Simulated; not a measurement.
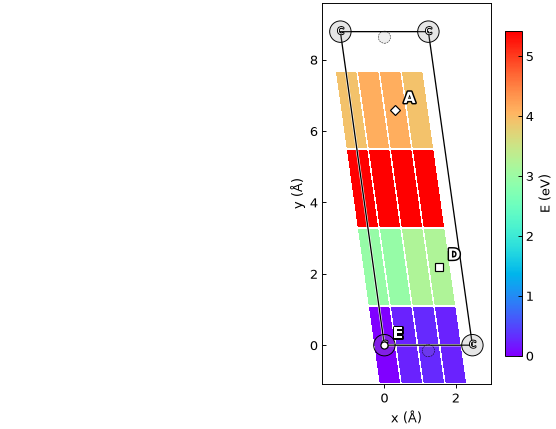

S on a C(101) slab cut from the P6/mmm phase, its upper half relaxed before the scan (12 atoms of substrate and one adsorbate in a 2 × 1 cell). 
- S is moved over the surface cell; relaxed at each place: the height of the adsorbate's atoms; substrate rigid; the origin of the map has the adsorbate above C11.
- Places are given modulo a cell vector. The map is drawn in real space over the plane of the surface.
- The scan uses a 4 × 4 grid.
- Places are given in fractions of the 1 × 1 surface cell.
- Energies: eV, counted from the lowest grid point.
- At some places the adsorbate sinks to or below the level of the top layer.
- All numbers below come from an electronic-structure code, DFT PBE, scalar-relativistic, plane waves, PAW. Settings: cutoff 420 eV, k-mesh 6×3×1, gaussian smearing 0.1 eV, no spin polarisation.

In the figure: one coloured cell a grid point, labelled circles for the atoms of the top layer and small ones for the second layer, the outline of one cell of the plane, lettered points.

Is A the lowest point of the computed grid?

Answer. No. A lies 4.11 eV above the lowest grid point, which is at the top site over a surface C atom, (0/4, 0/4) of the cell vectors.

Rank the lettered points by energy, lowest first.

Answer. E (0.00 eV), D (3.20 eV), A (4.11 eV).

PAW datasets: the set soft_1.

Cost: the run behind this (13 atoms in its input) took 20 min on 4 threads of Arm Neoverse V1. Launch command: `dft run input.yaml --threads 4 --pin off --max-ram 12288MiB --backend cpu --events-out ev --progress --plain --runs-dir out`. The host was shared, and the program was a development build.
